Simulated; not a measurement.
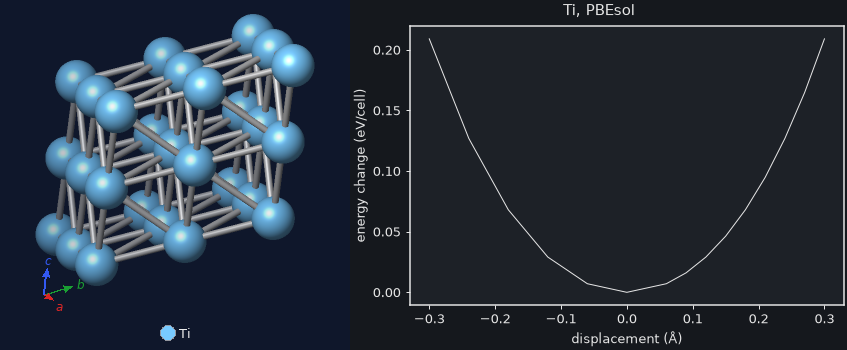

The figure shows the energy change against displacement for Ti, space group Fm-3m (No. 225). The cell is drawn beside the plot.

The given structure:
```
CELL_PARAMETERS angstrom
4.06000 -4.06000 0.00000
4.06000 0.00000 4.06000
0.00000 -4.06000 4.06000
ATOMIC_POSITIONS crystal
Ti 0.50000 0.00000 0.00000
Ti 0.50000 0.00000 0.50000
Ti 0.50000 0.50000 0.00000
Ti 0.50000 0.50000 0.50000
Ti 0.00000 0.00000 0.00000
Ti 0.00000 0.00000 0.50000
Ti 0.00000 0.50000 0.00000
Ti 0.00000 0.50000 0.50000
```

How it was computed, with an electronic-structure code: one atom of a crystal moved along a line, all else fixed, by plane-wave density functional theory with PAW datasets, free energies less that of the undisturbed cell, pressure positive in compression; scalar-relativistic. Level: PBEsol, no spin polarisation.

wave cutoff 420 eV; k mesh 10×10×10; occupations Gaussian; smearing width 0.15 eV; k shift (0, 0, 0) (mesh steps); start as given; moved atom 1; direction (0.7071, 0.7071, 0) (Cartesian unit vector).

The points at displacement −0.24, −0.12, 0.06, 0.18 and 0.3 follow from computed ones by symmetry.

From this curve and the settings, what does the calculation give for the force along the direction (sum over moved atoms) and pressure at the same points?

The force along the direction (sum over moved atoms) falls from 1.58 eV/Å at displacement −0.30 Å to −1.58 eV/Å at 0.30 Å, and changes sign near 0.00 Å. The pressure goes from 0.363 GPa at displacement −0.30 Å to 0.363 GPa at 0.30 Å, not monotonically, with a low of −0.285 GPa at 0.00 Å, and changes sign near −0.20 Å and 0.20 Å.

```json
{"displacement (Å)": "-0.30", "force along the direction (sum over moved atoms) (eV/Å)": "1.58", "pressure (GPa)": "0.363"}
{"displacement (Å)": "-0.24", "force along the direction (sum over moved atoms) (eV/Å)": "1.17", "pressure (GPa)": "0.131"}
{"displacement (Å)": "-0.18", "force along the direction (sum over moved atoms) (eV/Å)": "0.81", "pressure (GPa)": "-0.051"}
{"displacement (Å)": "-0.12", "force along the direction (sum over moved atoms) (eV/Å)": "0.50", "pressure (GPa)": "-0.181"}
{"displacement (Å)": "-0.06", "force along the direction (sum over moved atoms) (eV/Å)": "0.24", "pressure (GPa)": "-0.259"}
{"displacement (Å)": "0.00", "force along the direction (sum over moved atoms) (eV/Å)": "0.00", "pressure (GPa)": "-0.285"}
{"displacement (Å)": "0.06", "force along the direction (sum over moved atoms) (eV/Å)": "-0.24", "pressure (GPa)": "-0.259"}
{"displacement (Å)": "0.09", "force along the direction (sum over moved atoms) (eV/Å)": "-0.37", "pressure (GPa)": "-0.227"}
{"displacement (Å)": "0.12", "force along the direction (sum over moved atoms) (eV/Å)": "-0.50", "pressure (GPa)": "-0.181"}
{"displacement (Å)": "0.15", "force along the direction (sum over moved atoms) (eV/Å)": "-0.65", "pressure (GPa)": "-0.123"}
{"displacement (Å)": "0.18", "force along the direction (sum over moved atoms) (eV/Å)": "-0.81", "pressure (GPa)": "-0.051"}
{"displacement (Å)": "0.21", "force along the direction (sum over moved atoms) (eV/Å)": "-0.98", "pressure (GPa)": "0.034"}
{"displacement (Å)": "0.24", "force along the direction (sum over moved atoms) (eV/Å)": "-1.17", "pressure (GPa)": "0.131"}
{"displacement (Å)": "0.27", "force along the direction (sum over moved atoms) (eV/Å)": "-1.37", "pressure (GPa)": "0.241"}
{"displacement (Å)": "0.30", "force along the direction (sum over moved atoms) (eV/Å)": "-1.58", "pressure (GPa)": "0.363"}
```

Keep in mind: reference crystal is not relaxed.

Timing: 10 of the runs behind this (PBEsol single point; inputs of 8 atoms) took 6.3 to 26 s of wall time each (median 25 s), on 2 threads of Intel Xeon 6975P-C (Granite Rapids). Launch command: `dft run input.yaml --threads 2 --pin off --max-ram 5120MiB --backend cpu --events-out ev --progress --plain --runs-dir out`. The hosts were shared, and the program was a development build.
